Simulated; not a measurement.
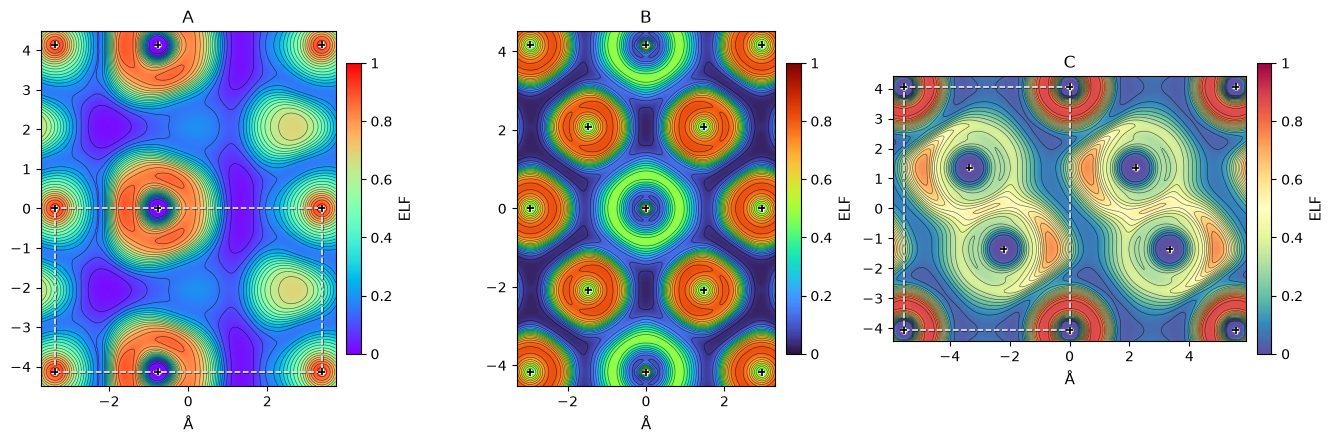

The electron localisation function of 3 systems, each on a plane through atoms (crosses mark nuclei in the plane).

Level of theory: DFT, LDA, PAW with the program's default frozen-core files, scalar-relativistic.

System 1: BaSn$_{2}$, the (110) plane of the conventional cell. Space group P-3m1; changed on purpose from its base cell (equal xx and yy strain of +1 %, PAW files); computed pressure about −2 GPa in this cell.

System 2: CdS, the (11̄0) plane of the conventional cell. Space group P6₃mc; computed pressure about −3 GPa in this cell.

```
Cd S
1.0
     4.13480    0.00000    0.00000
    -2.06740    3.58084    0.00000
     0.00000    0.00000    6.74900
Cd S
2 2
Direct
  0.33333 0.66667 0.00000
  0.66667 0.33333 0.50000
  0.33333 0.66667 0.38500
  0.66667 0.33333 0.88500
```

System 3: BiF$_{3}$, the (101) plane of the conventional cell. Space group Fm-3m; computed pressure about −17 GPa in this cell.

```cif
data_structure
_symmetry_space_group_name_H-M 'P 1'
_symmetry_Int_Tables_number 1
_cell_length_a 5.8988
_cell_length_b 5.8988
_cell_length_c 5.8988
_cell_angle_alpha 90.000
_cell_angle_beta 90.000
_cell_angle_gamma 90.000
_cell_volume 205.25
loop_
_atom_site_label
_atom_site_type_symbol
_atom_site_fract_x
_atom_site_fract_y
_atom_site_fract_z
_atom_site_occupancy
Bi1 Bi 0.00000 0.00000 0.00000 1
Bi2 Bi 0.50000 0.50000 0.00000 1
Bi3 Bi 0.50000 0.00000 0.50000 1
Bi4 Bi 0.00000 0.50000 0.50000 1
F1 F 0.50000 0.00000 0.00000 1
F2 F 0.00000 0.50000 0.00000 1
F3 F 0.00000 0.00000 0.50000 1
F4 F 0.50000 0.50000 0.50000 1
F5 F 0.25000 0.25000 0.25000 1
F6 F 0.75000 0.75000 0.25000 1
F7 F 0.75000 0.25000 0.75000 1
F8 F 0.25000 0.75000 0.75000 1
F9 F 0.75000 0.25000 0.25000 1
F10 F 0.25000 0.75000 0.25000 1
F11 F 0.25000 0.25000 0.75000 1
F12 F 0.75000 0.75000 0.75000 1
```

Question: Match each panel to its system.

Answer: Panel A is system 2, CdS: the plane holds Cd and S. Cd–S (2.60 Å): the ELF peaks at about 0.90 in the valence shell of S, 0.9 Å from its nucleus, and drops to about 0.15 between the two atoms. Panel B is system 3, BiF$_{3}$: the plane holds Bi and F. Bi–F (2.55 Å): the ELF is about 0.15 at the midpoint: no localised pair shows between them. Panel C is system 1, BaSn$_{2}$: the plane holds Ba and Sn. Sn–Sn (2.94 Å): the ELF reaches about 0.55 near the midpoint.

Timing: 3 timed runs behind this (inputs of 3 to 4 atoms) took 3.6 to 60 s of wall time each, on one thread of Arm Neoverse V1 or Arm Neoverse V2. Launch command: `dft run input.yaml --threads 1 --pin off --max-ram 4096MiB --backend cpu --events-out ev --progress --plain --runs-dir out`. The hosts were shared with other jobs. The program was a development build.
